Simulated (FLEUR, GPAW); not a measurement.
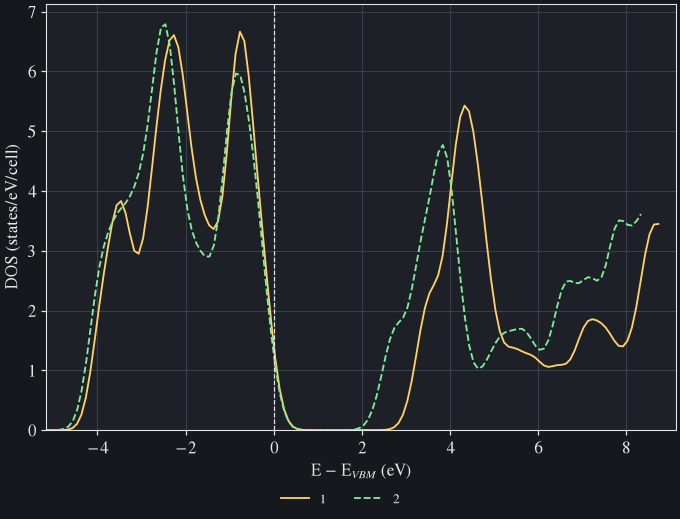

Total densities of states of BaTiO3, space group R3m, 5 atoms in the primitive cell (a = 5.655 Å, c = 6.955 Å (hexagonal axes)), by two methods on the same cell. The DOS curves are built from the levels of the k mesh with Gaussians 0.55 eV wide, which also blur the band edges; ripples of that width can come from the mesh. Each is counted from its own valence-band top.

### Which curve is which? The methods: LDA (FLEUR), TB-mBJ (GPAW).

1 is TB-mBJ (GPAW); 2 is LDA (FLEUR). TB-mBJ (GPAW) gives a gap of 3.15 eV and LDA (FLEUR) gives a gap of 2.34 eV.

Settings. TB-mBJ (GPAW): GPAW PAW data sets for LDA (gpaw-data 1.2.1), no spin polarisation, no spin-orbit coupling, 6×6×6 k mesh, 800 eV cutoff, Fermi-Dirac smearing of 0.05 eV (GPAW 26.7.0). LDA (FLEUR): all-electron, no spin polarisation, no spin-orbit coupling, 7×7×7 k mesh, Fermi-Dirac smearing of 0.05 eV (FLEUR MaX-R8.1 (later development tree)).

Gaps are the smallest over all k points computed. The two runs differ in program as well. LDA, GGA and most meta-GGA functionals understate gaps. TB-mBJ (GPAW): the PAW data sets were made with another functional. TB-mBJ (GPAW): this is a model potential built to give gaps, with no total energy.

Wall-clock times with 5 atoms in the input: TB-mBJ single point in GPAW, 7.5 min on one thread of Intel Xeon Platinum 8375C (Ice Lake). The hosts were shared with other jobs.
